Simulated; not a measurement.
# Calculations on Al₂O₃

Part 1: Scan

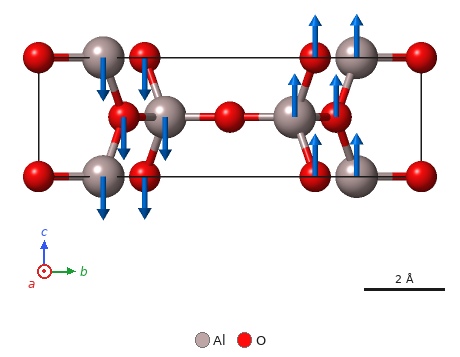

Energy scan for crystalline Al2O3 (Pnnm), in which a normal mode at the zone centre is frozen in with the cell fixed, the amplitude being the largest displacement of an atom. The picture shows the reference cell. The blue arrows give the direction of positive displacement. The picture is a ball-and-stick view of the cell of the calculation, repeated 1 × 1 × 1 with one cell outlined, seen along the a axis.

Theory: DFT LDA, scalar-relativistic, plane waves, PAW. Set-up: plane-wave cutoff 420 eV; k-point mesh 6 × 4 × 8; occupations gaussian; smearing width 0.05 eV; no spin polarisation. Energies (free energies at the smearing named) are counted from the relaxed crystal.

```
CELL_PARAMETERS angstrom
4.59259 0.00000 0.00000
0.00000 9.57312 0.00000
0.00000 0.00000 2.97459
ATOMIC_POSITIONS crystal
Al 0.41388 0.33100 0.50000
Al 0.58612 0.66900 0.50000
Al 0.91388 0.16900 0.00000
Al 0.08612 0.83100 0.00000
O 0.73156 0.22269 0.50000
O 0.00000 0.00000 0.00000
O 0.76844 0.72269 0.00000
O 0.23156 0.27731 0.00000
O 0.26844 0.77731 0.50000
O 0.50000 0.50000 0.50000
```

> Give the energy at each point (the amplitude: −0.120, −0.090, −0.060, −0.030, 0.000, 0.015, 0.030, 0.045, 0.060, 0.075, 0.090, 0.105, 0.120 Å).

```csv
largest displacement (Å),E − E(ref) (meV/cell)
−0.120,15.3
−0.090,8.4
−0.060,3.7
−0.030,0.9
0.000,0.0
0.015,0.2
0.030,0.9
0.045,2.1
0.060,3.7
0.075,5.8
0.090,8.4
0.105,11.6
0.120,15.3
```

Points that are alike by symmetry were computed once.

The harmonic wavenumber of the mode is 56 cm⁻¹, a stable vibration. The lowest computed point lies at the amplitude 0.00 Å (0.0 meV/cell). The well is symmetric. The distortion takes the space group from Pnnm to P2_1/c.

As a plot (hollow markers are points alike by symmetry):

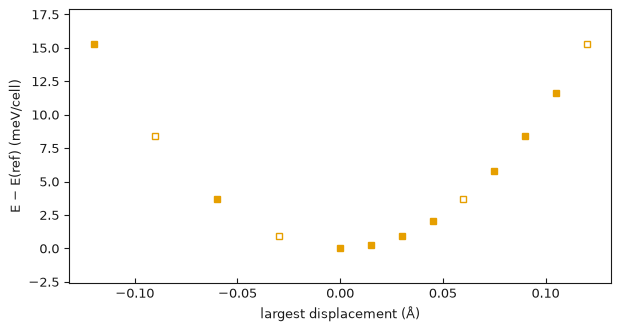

Part 2: Energy map

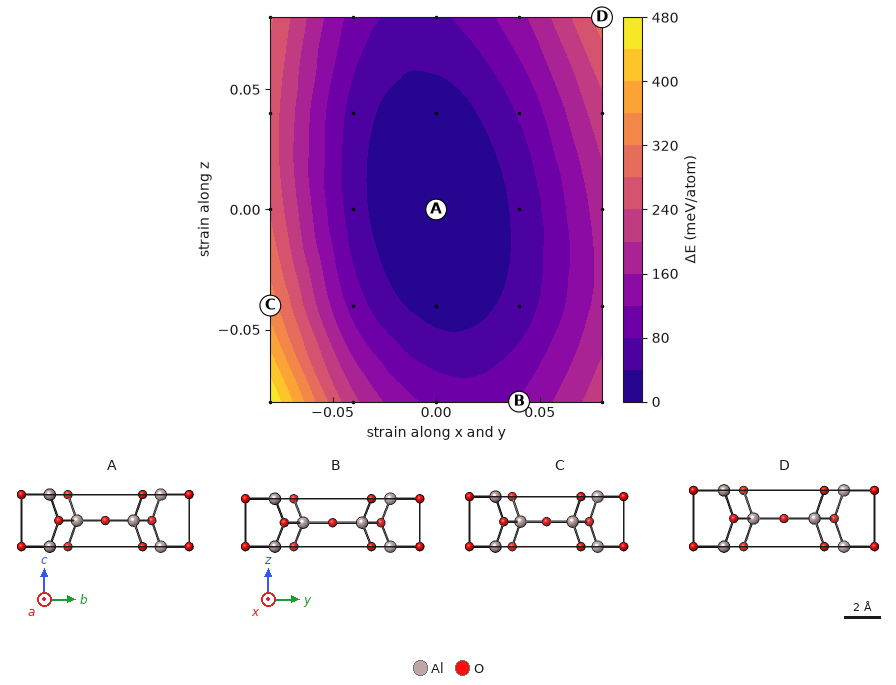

A crystal of Al2O3 (Pnnm): the cell is strained equally along x and y and separately along z, with the atoms kept at their fractional coordinates. x, y and z are the Cartesian axes of the input. The map is interpolated between the computed points (dots). The lettered frames are marked on it. The picture is a ball-and-stick view of the cell of the calculation, repeated 1 × 1 × 1 with one cell outlined, seen along the a axis.

Computed with DFT LDA, scalar-relativistic, plane waves, PAW. Settings: plane-wave cutoff 420 eV; k-point mesh 6 × 4 × 8; occupations gaussian; smearing width 0.05 eV; no spin polarisation. Energies (free energies at the smearing named) are counted from the relaxed crystal.

Describe the energy landscape.

In pairs of (strain along x and y; strain along z): the lowest computed point lies at (0.000, 0.000) (0 meV/atom), the highest at (−0.080, −0.080) (474 meV/atom). The valley is tilted: raising the in-plane strain is made harder by raising the strain along z. Over the ranges scanned the energy rises more along the first axis, the in-plane strain. The pressure runs from −23.1 GPa at (0.080, 0.080) to 64.4 GPa at (−0.080, −0.080). The frames lie at A (0.000, 0.000): 0 meV/atom, B (0.040, −0.080): 123 meV/atom, C (−0.080, −0.040): 341 meV/atom, D (0.080, 0.080): 297 meV/atom.

Part 3: Softest mode

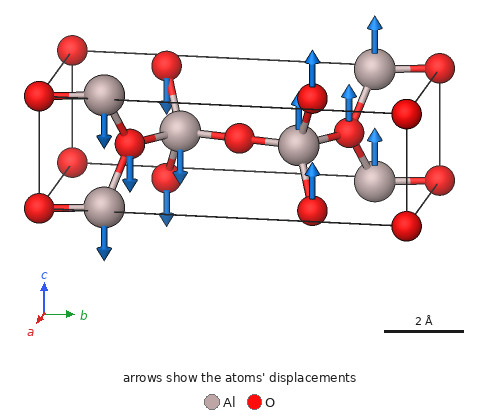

The lowest optical mode of solid Al$_{2}$O$_{3}$, space group Pnnm (No. 58), at the zone centre. The blue arrows give the relative displacements of the atoms. Style: ball-and-stick. Shown: the cell of the calculation, slightly off an axis.

Theory: DFT LDA, scalar-relativistic, plane waves, PAW. Set-up: plane-wave cutoff 420 eV; k-point mesh 6 × 4 × 8; occupations gaussian; smearing width 0.05 eV; no spin polarisation.

Frequencies are those without the non-analytic (LO–TO) term.

Question: Is this crystal at a minimum with respect to the drawn distortion?

Answer: Yes: this softest mode has a real frequency, and so have all others here. That speaks for this wave vector alone: the rest of the zone isn't judged here. This is the B₂g mode at 1.69 THz, the lowest optical level, Raman-active by symmetry. The O (2a) atoms stay at rest; all motion is along c; atoms of one kind move against one another, with no net shift of any sublattice; the Al–O bond lengths don't change to first order, so for these it is a bending, tilting or sliding motion; the kinetic energy is shared as Al 64 %, O 36 %.

Wall times, where recorded: LDA single point (33 runs, 10 atoms), 1.5 to 13 s each; LDA phonon run, 2.8 min. They ran on 2 threads of AMD EPYC 9R45 (Zen 5) or Intel Xeon Platinum 8488C (Sapphire Rapids). Launch command: `dft run input.yaml --threads 2 --pin off --max-ram 5120MiB --backend cpu --events-out ev --progress --plain --runs-dir out`. Each time covers all that its run computed. The hosts were shared with other jobs. The program was a development build.
